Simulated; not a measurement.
KBrO3, space group R3m:H (No. 160), a = 6.125 Å, b = 6.125 Å, c = 9.158 Å, α = 90.00°, β = 90.00°, γ = 120.00°

```
site  Wyckoff       x       y       z
   K       3a  0.3333  0.6667  0.6577
  Br       3a  0.3333  0.6667  0.1704
   O       9b  0.4789  0.9577  0.0967
```

Origin: coordinates from a relaxation at fixed volume with DFT PBE, scalar-relativistic, plane waves, PAW.

### Describe the coordination of Br.

BrO3: a slightly distorted trigonal pyramid (coordination number 3, S = 0.16; next best trigonal plane, S = 4.6). Bonds: 3 × Br–O 1.68 Å. The next neighbour, not counted, lies at 3.10 Å.

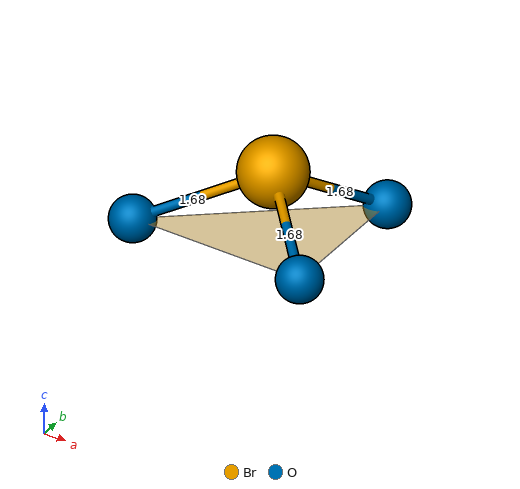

The polyhedron about Br. Continuous shape measures are computed against ideal polyhedra (0 is ideal; above about 3 the distortion is strong).

The PBE fixed-volume relaxation behind this (5 atoms in its input) took 42 s (wall time) on one thread of Intel Xeon Platinum 8259CL (Skylake/Cascade Lake). The host was shared, and the program was a development build.
